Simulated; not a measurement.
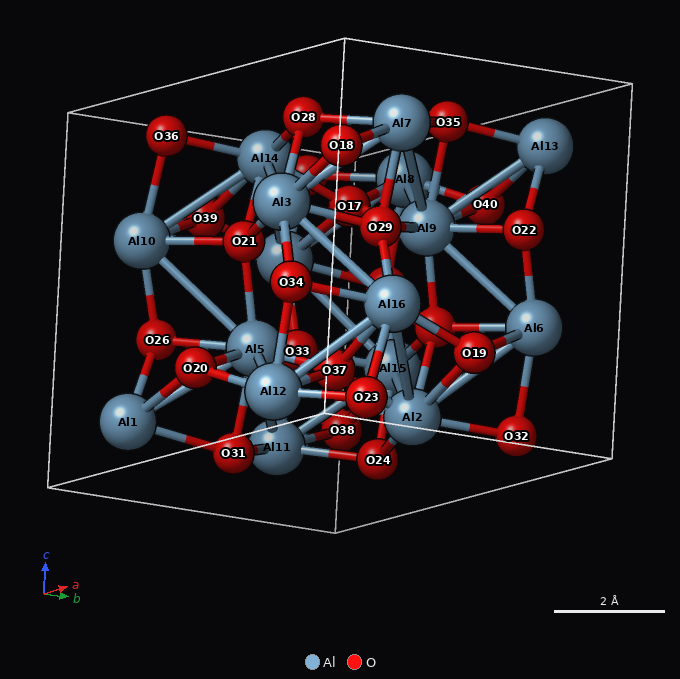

Fig. 1: The input geometry (ball-and-stick view of the cell of the calculation, seen at an oblique angle; atoms are numbered from 1 in the order of the input).

## Geometry relaxation of Al2O3 (part 1 of 3)

The run: geometry relaxation of Al2O3 (P1, 40 atoms in the cell). Method and program: DFT PBEsol, scalar-relativistic, plane waves, PAW, no spin polarisation.

The structure derives from a Materials Project entry. It belongs to a series of runs on one base structure; here: the perfect supercell shaken and relaxed. Figures and captions count atoms from 1; the log counts them from 0 in places.

## What the program printed
```
Engine: dft, aarch64-unknown-linux-gnu
Pseudopotentials: kind: paw
Pseudopotential: Al, paw, valence charge 3, recommended cutoff 420 eV (normal), Al.paw
Pseudopotential: O, paw, valence charge 6, recommended cutoff 420 eV (normal), O.paw
Functional definition: PBEsol
  exchange = pbesol_x
  correlation = pbesol_c
Crystal: 40 atoms, lattice volume = 342.490 Å³
Basis set: ecut = 420 eV, 6681 PW (Γ), exchange–correlation on 96×96×96 points (8 copies of the dense FFT grid, shifted against one another)
Bands: 136, of which v1, the nominal top of the filled ones, is band 96 counted from 1 (95 counted from 0)
Symmetry: 1 space group operations
Space group: P1 (ITA 1), of the structure as read, at distance tolerance 7.0e-5 Å
k-points: 4 of 8 (time reversal used)
Non-local potential: Al, projectors of the file, l = 0: 2, l = 1: 2, l = 2: 1
Non-local potential: O, projectors of the file, l = 0: 2, l = 1: 2, l = 2: 1
PAW form: soft (Blöchl's): semilocal exchange-correlation on the pseudo side does not see the compensation charge
PAW frozen core: Al, regenerated for the run's functional, and the local potential with it (the file was generated under x = pbe(κ = 0.804, μ = 0.2195149727645171), c = pbe(β = 0.06672455060314922))
PAW frozen core: O, regenerated for the run's functional, and the local potential with it (the file was generated under x = pbe(κ = 0.804, μ = 0.2195149727645171), c = pbe(β = 0.06672455060314922))
PAW one-centre angular grid: Al, 110 points (default); XC on 64 Gauss nodes
PAW one-centre angular grid: O, 110 points (default); XC on 64 Gauss nodes
Initial density: superposition of atomic densities (neutral atoms: chi_scale 0, normalization atom), corrected by the library's trained network
Initial wavefunctions: pseudopotential atomic-orbital guess
Functional: x = pbesol(κ = 0.804, μ = 0.12345679012345678), c = pbesol(β = 0.046)
SCF iter   1: F=—  HF=-21913.368980 eV  |F-HF|=—  |Δ(HF+E_count)|=         —  Δρ=1.60e-2  dr2=6.59e-1  ethr=1.77e-3  ⟨swp⟩=7.0  Hψ=2624  notcnv=0  defer=57
preconditioner: auto → Resta (q_TF=auto, 2.477 Å⁻¹)  ε∞=3.6  [insulator: Δε(μ)=6.735 eV  Ē_g=17.182 eV  σ=0.020 eV  W_gap=1.00  n_scr=86 (ndim 8)  ℏωp=27.8 eV  f_vac=0.000  D(μ)=0.00/eV (n_scr^D=0)  ε∞_Penn≈3.6]
SCF iter   2: F=—  HF=-21913.165751 eV  |F-HF|=—  |Δ(HF+E_count)|=   2.03e-1  Δρ=2.09e-3  dr2=7.12e-3  ethr=3.43e-4  ⟨swp⟩=2.2  Hψ=893  notcnv=0  defer=139
SCF iter   3: F=—  HF=-21913.166133 eV  |F-HF|=—  |Δ(HF+E_count)|=   3.81e-4  Δρ=1.13e-3  dr2=2.32e-3  ethr=3.71e-6  ⟨swp⟩=2.8  Hψ=778  notcnv=0  defer=139
SCF iter   4: F=—  HF=-21913.166496 eV  |F-HF|=—  |Δ(HF+E_count)|=   3.64e-4  Δρ=3.01e-4  dr2=2.22e-4  ethr=1.21e-6  ⟨swp⟩=2.8  Hψ=766  notcnv=0  defer=139
iter 5 did not close the SCF: its close was put off for the readings that it lacked (scf_convergence_deferred on its scf_iter line)
SCF iter   5: F=-21913.166454 eV  HF=-21913.166448 eV  |F-HF|=5.99e-6  |Δ(HF+E_count)|=   4.82e-5  Δρ=6.05e-5  dr2=9.37e-6  ethr=1.16e-7  ⟨swp⟩=2.8  Hψ=759  notcnv=0  defer=139
SCF iter   6: F=-21913.166455 eV  HF=-21913.166455 eV  |F-HF|=2.89e-7  |Δ(HF+E_count)|=   7.21e-6  Δρ=1.91e-5  dr2=9.13e-7  ethr=4.88e-9  ⟨swp⟩=14.2  Hψ=3652  notcnv=0
SCF 1 converged in 6 iterations: F = -21913.166455 eV  dr2 = 9.13e-7
  greatest PAW one-centre occupation: 0.862 electrons in one spin orbital (limit 2), on the O atom at site 37 (counted from 0), in its partial waves of l = 0
relax step   1: F+E_penalty+E_count = -21913.16645483 eV  Δ(F+E_penalty+E_count) = +0.000e0 eV  max|allowed force component| = 4.685e0 eV/Å  Δτ_max = 0.0000 Å  (6 SCF iters, dr2 threshold 2.25e-5 eV, accepted)
Initial density: handed on by an earlier stage of this run
Initial wavefunctions: those handed on with the density
iter 1 solved again at ethr=5.89e-5 eV; its pass at ethr=3.10e-3 eV (dr2=1.13e-1 eV) is discarded
SCF iter   1: F=—  HF=-21914.418061 eV  |F-HF|=—  |Δ(HF+E_count)|=         —  Δρ=5.87e-3  dr2=1.15e-1  ethr=5.89e-5  ⟨swp⟩=2.5  Hψ=1685  notcnv=0  defer=139
preconditioner: auto → Resta (q_TF=auto, 2.477 Å⁻¹)  ε∞=3.6  [insulator: Δε(μ)=6.998 eV  Ē_g=17.340 eV  σ=0.020 eV  W_gap=1.00  n_scr=86 (ndim 8)  ℏωp=27.8 eV  f_vac=0.000  D(μ)=0.00/eV (n_scr^D=0)  ε∞_Penn≈3.6]
SCF iter   2: F=—  HF=-21914.386265 eV  |F-HF|=—  |Δ(HF+E_count)|=   3.18e-2  Δρ=2.88e-3  dr2=3.01e-2  ethr=5.89e-5  ⟨swp⟩=3.2  Hψ=717  notcnv=0  defer=139
SCF iter   3: F=—  HF=-21914.376090 eV  |F-HF|=—  |Δ(HF+E_count)|=   1.02e-2  Δρ=1.14e-3  dr2=3.08e-3  ethr=1.57e-5  ⟨swp⟩=2.8  Hψ=749  notcnv=0  defer=139
SCF iter   4: F=—  HF=-21914.375297 eV  |F-HF|=—  |Δ(HF+E_count)|=   7.92e-4  Δρ=2.43e-4  dr2=1.96e-4  ethr=1.60e-6  ⟨swp⟩=2.0  Hψ=819  notcnv=0  defer=139
SCF iter   5: F=-21914.375255 eV  HF=-21914.375261 eV  |F-HF|=5.40e-6  |Δ(HF+E_count)|=   3.68e-5  Δρ=5.76e-5  dr2=1.05e-5  ethr=5.21e-8  ⟨swp⟩=13.8  Hψ=3316  notcnv=0
SCF 2 converged in 5 iterations: F = -21914.375255 eV  dr2 = 1.05e-5
  greatest PAW one-centre occupation: 0.860 electrons in one spin orbital (limit 2), on the O atom at site 37 (counted from 0), in its partial waves of l = 0
relax step   2: F+E_penalty+E_count = -21914.37525513 eV  Δ(F+E_penalty+E_count) = -1.209e0 eV  max|allowed force component| = 2.900e0 eV/Å  Δτ_max = 0.0620 Å  (5 SCF iters, dr2 threshold 1.00e-4 eV, accepted)
SCF iter   1: F=—  HF=-21915.534545 eV  |F-HF|=—  |Δ(HF+E_count)|=         —  Δρ=1.03e-2  dr2=3.47e-1  ethr=1.51e-3  ⟨swp⟩=4.0  Hψ=1321  notcnv=0  defer=132
preconditioner: auto → Resta (q_TF=auto, 2.477 Å⁻¹)  ε∞=3.6  [insulator: Δε(μ)=7.112 eV  Ē_g=17.360 eV  σ=0.020 eV  W_gap=1.00  n_scr=86 (ndim 8)  ℏωp=27.8 eV  f_vac=0.000  D(μ)=0.00/eV (n_scr^D=0)  ε∞_Penn≈3.6]
SCF iter   2: F=—  HF=-21915.425021 eV  |F-HF|=—  |Δ(HF+E_count)|=   1.10e-1  Δρ=4.94e-3  dr2=8.29e-2  ethr=1.81e-4  ⟨swp⟩=3.0  Hψ=930  notcnv=0  defer=143
SCF iter   3: F=—  HF=-21915.396878 eV  |F-HF|=—  |Δ(HF+E_count)|=   2.81e-2  Δρ=2.11e-3  dr2=1.06e-2  ethr=4.32e-5  ⟨swp⟩=3.0  Hψ=725  notcnv=0  defer=143
SCF iter   4: F=—  HF=-21915.394137 eV  |F-HF|=—  |Δ(HF+E_count)|=   2.74e-3  Δρ=4.53e-4  dr2=4.28e-4  ethr=5.53e-6  ⟨swp⟩=2.2  Hψ=762  notcnv=0  defer=143
SCF iter   5: F=—  HF=-21915.394094 eV  |F-HF|=—  |Δ(HF+E_count)|=   4.29e-5  Δρ=1.10e-4  dr2=3.35e-5  ethr=5.21e-8  ⟨swp⟩=14.8  Hψ=3875  notcnv=0
SCF iter   6: F=-21915.394086 eV  HF=-21915.394088 eV  |F-HF|=1.78e-6  |Δ(HF+E_count)|=   6.15e-6  Δρ=4.15e-5  dr2=4.18e-6  ethr=1.75e-8  ⟨swp⟩=7.2  Hψ=1917  notcnv=0
SCF 3 converged in 6 iterations: F = -21915.394086 eV  dr2 = 4.18e-6
  greatest PAW one-centre occupation: 0.858 electrons in one spin orbital (limit 2), on the O atom at site 37 (counted from 0), in its partial waves of l = 0
relax step   3: F+E_penalty+E_count = -21915.39408601 eV  Δ(F+E_penalty+E_count) = -1.019e0 eV  max|allowed force component| = 5.322e-2 eV/Å  Δτ_max = 0.1161 Å  (6 SCF iters, dr2 threshold 1.00e-4 eV, accepted)
iter 1 solved again at ethr=2.21e-9 eV; its pass at ethr=3.10e-3 eV (dr2=4.25e-6 eV) is discarded
SCF iter   1: F=—  HF=-21915.395037 eV  |F-HF|=—  |Δ(HF+E_count)|=         —  Δρ=4.19e-5  dr2=4.26e-6  ethr=2.21e-9  ⟨swp⟩=1.0  Hψ=1288  notcnv=0
preconditioner: auto → Resta (q_TF=auto, 2.477 Å⁻¹)  ε∞=3.6  [insulator: Δε(μ)=7.122 eV  Ē_g=17.359 eV  σ=0.020 eV  W_gap=1.00  n_scr=86 (ndim 8)  ℏωp=27.8 eV  f_vac=0.000  D(μ)=0.00/eV (n_scr^D=0)  ε∞_Penn≈3.6]
SCF iter   2: F=—  HF=-21915.394087 eV  |F-HF|=—  |Δ(HF+E_count)|=   9.50e-4  Δρ=1.61e-5  dr2=9.63e-7  ethr=2.21e-9  ⟨swp⟩=2.0  Hψ=785  notcnv=0
SCF iter   3: F=—  HF=-21915.394087 eV  |F-HF|=—  |Δ(HF+E_count)|=   3.34e-8  Δρ=8.82e-6  dr2=3.09e-7  ethr=5.01e-10  ⟨swp⟩=2.0  Hψ=634  notcnv=0
SCF iter   4: F=-21915.394087 eV  HF=-21915.394087 eV  |F-HF|=1.95e-9  |Δ(HF+E_count)|=   2.21e-8  Δρ=1.55e-6  dr2=5.08e-9  ethr=5.21e-11  ⟨swp⟩=5.0  Hψ=1974  notcnv=0
SCF 4 converged in 4 iterations: F = -21915.394087 eV  dr2 = 5.08e-9
relax step   4: F+E_penalty+E_count = -21915.39408736 eV  Δ(F+E_penalty+E_count) = -1.351e-6 eV  max|allowed force component| = 5.314e-2 eV/Å  Δτ_max = 0.0000 Å  (4 SCF iters, accepted)
SCF iter   1: F=—  HF=-21915.395641 eV  |F-HF|=—  |Δ(HF+E_count)|=         —  Δρ=2.16e-4  dr2=1.26e-4  ethr=1.44e-6  ⟨swp⟩=2.0  Hψ=1059  notcnv=0  defer=143
preconditioner: auto → Resta (q_TF=auto, 2.477 Å⁻¹)  ε∞=3.6  [insulator: Δε(μ)=7.123 eV  Ē_g=17.360 eV  σ=0.020 eV  W_gap=1.00  n_scr=86 (ndim 8)  ℏωp=27.8 eV  f_vac=0.000  D(μ)=0.00/eV (n_scr^D=0)  ε∞_Penn≈3.6]
SCF iter   2: F=—  HF=-21915.395606 eV  |F-HF|=—  |Δ(HF+E_count)|=   3.44e-5  Δρ=1.13e-4  dr2=3.40e-5  ethr=6.57e-8  ⟨swp⟩=1.0  Hψ=628  notcnv=0  defer=143
SCF iter   3: F=—  HF=-21915.394526 eV  |F-HF|=—  |Δ(HF+E_count)|=   1.08e-3  Δρ=3.71e-5  dr2=3.10e-6  ethr=1.77e-8  ⟨swp⟩=2.2  Hψ=690  notcnv=0  defer=143
SCF iter   4: F=—  HF=-21915.394526 eV  |F-HF|=—  |Δ(HF+E_count)|=   7.58e-7  Δρ=9.05e-6  dr2=1.66e-7  ethr=1.62e-9  ⟨swp⟩=2.2  Hψ=755  notcnv=0  defer=143
SCF iter   5: F=-21915.394526 eV  HF=-21915.394526 eV  |F-HF|=7.68e-9  |Δ(HF+E_count)|=  4.22e-10  Δρ=2.27e-6  dr2=1.28e-8  ethr=5.21e-11  ⟨swp⟩=11.8  Hψ=2557  notcnv=0
SCF 5 converged in 5 iterations: F = -21915.394526 eV  dr2 = 1.28e-8
  greatest PAW one-centre occupation: 0.857 electrons in one spin orbital (limit 2), on the O atom at site 33 (counted from 0), in its partial waves of l = 0
relax step   5: F+E_penalty+E_count = -21915.39452554 eV  Δ(F+E_penalty+E_count) = -4.382e-4 eV  max|allowed force component| = 7.593e-4 eV/Å  Δτ_max = 0.0045 Å  (5 SCF iters, accepted)
```

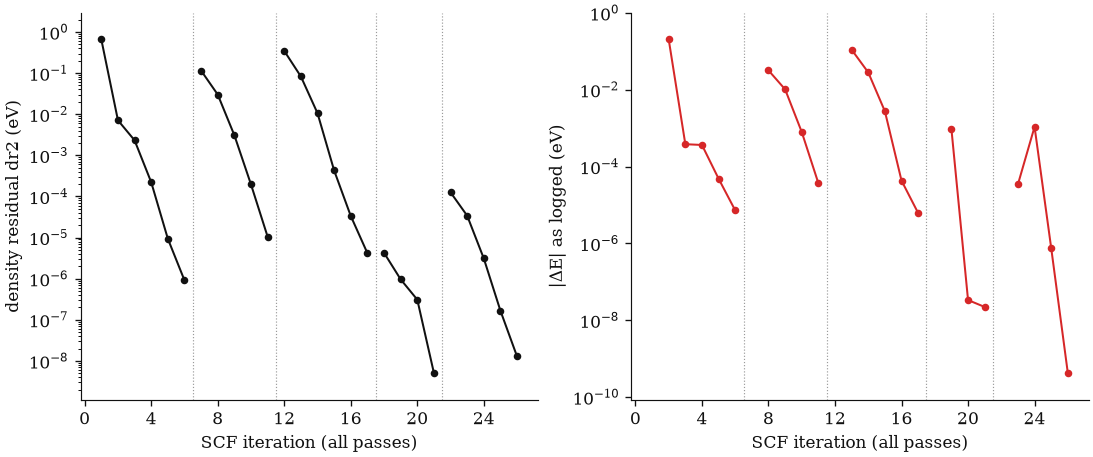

Fig. 2: Convergence of the self-consistent field: density residual dr2 and size of the energy change against the SCF iteration. The dotted lines part the SCF passes of the relaxation: geometry steps, rejected trials and re-solves on a re-selected basis. The 5 passes take 4 to 6 iterations each, 26 in all.

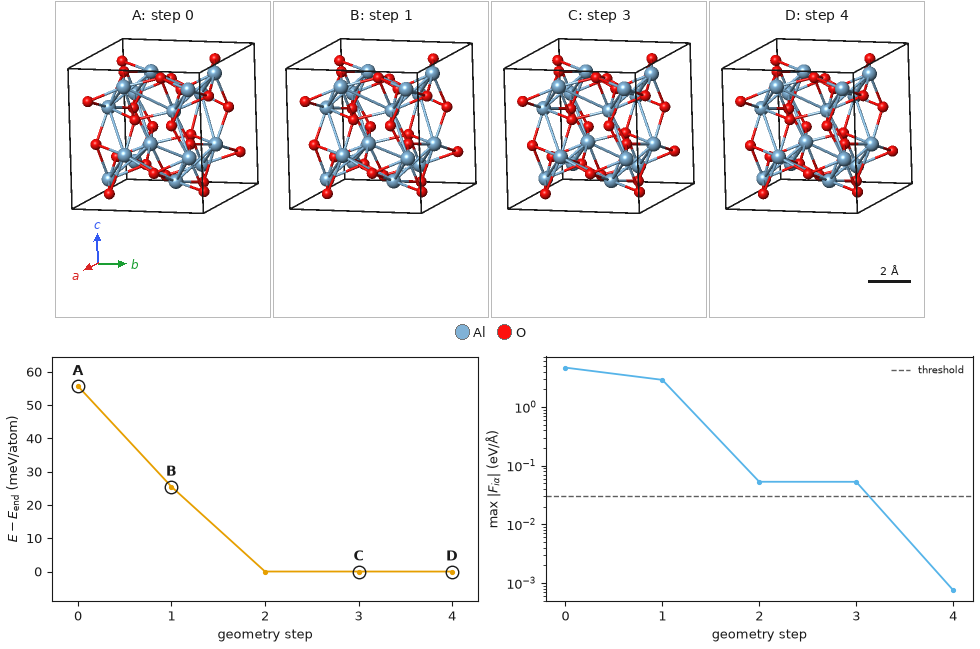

Fig. 3: Frames of the relaxation (ball-and-stick view of the cell of the calculation, seen slightly off an axis) above the curves, on which the letters mark them (the first geometry is step 0 here and step 1 in the log).

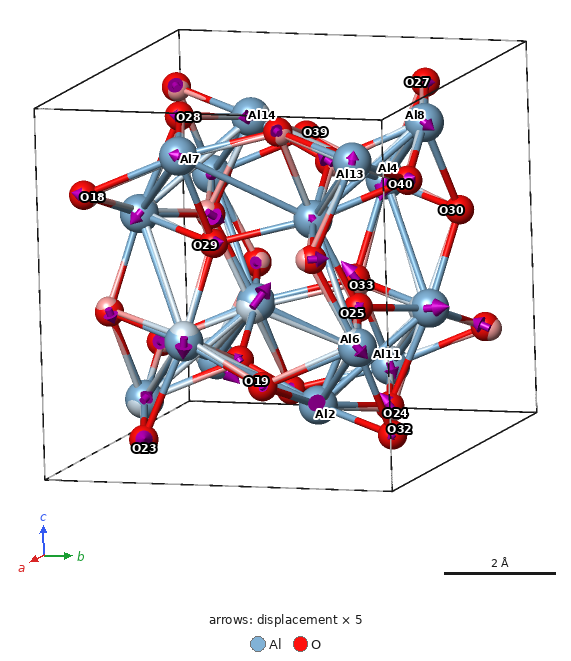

Fig. 4: Start (faint) and end (solid) with the displacements as pink arrows, magnified 5 times (ball-and-stick view of the cell of the calculation, seen slightly off an axis). Over 4 geometry steps the energy falls by 55.7 meV per atom. Largest force component: 4.7 eV/Å at the start, 0.00076 eV/Å at the end. Al1 moves most: 0.16 Å. Largest moves by element: Al 0.16 Å, O 0.11 Å. The cell stays as it was. Distances before and after: Al1–O38 1.632 → 1.861 Å, Al1–Al14 2.965 → 2.799 Å, Al4–O33 2.022 → 1.861 Å, Al11–O33 1.817 → 1.974 Å. Among the angles that change: Al1–O36–Al8 112.6° → 120.3°, Al1–O20–Al15 86.6° → 93.7°, Al6–O38–Al15 125.6° → 132.2°. The space group (tolerance 0.01 Å) goes from P1 (No. 1) to R-3c (No. 167). (Atoms are counted from 1 in the order of the input.)

```
SCF converged after 5 iterations
Free energy (F): -21915.394526 eV
Harris-Foulkes:  -21915.394526 eV  (|F-HF|=7.68e-9)
Internal energy: -21915.394526 eV  (E = F + TS)
E sigma→0 (E₀):  -21915.394526 eV
Fermi energy:    10.994212 eV
--- Per-component energies (eV) ---
  E_band       = 231.991839
  E_kinetic    = 4712.591957
  E_local      = -7915.102114  (includes V_loc(G=0)·N_el)
  E_nonlocal   = 1305.997787
  E_hartree    = 2915.581878
  E_xc         = -2423.313095
  E_vxc        = -2770.393932  (∫ρ·V_xc dr)
  E_paw        = -10947.224169  (= ΣΔE_a)
  E_vpaw       = -932.321387  (= ΣTr[D̂ρ^β])
  E_aug_tail   = 0.060584  (compensation charges beyond the density's cutoff)
  E_ewald      = -9565.140488
  E_core_change = 1.153134  (= ΣΔE_core)
  E_smearing   = -0.000000  (= −TS)
  E_closure    = 0.000000  (closes the sum)
  Σ components = -21915.394526   (vs F -21915.394526, Δ=0.00e0)
```

The PBEsol relaxation behind this (40 atoms in its input) took 17 s (wall time) on 8 threads of Arm Neoverse V2, with a peak memory of 1.1 GiB. Command: `dft run input.yaml --threads 8 --pin off --max-ram 16384MiB --backend cpu --events-out ev --progress --plain --runs-dir out`. The host was shared with other jobs. The program was a development build.
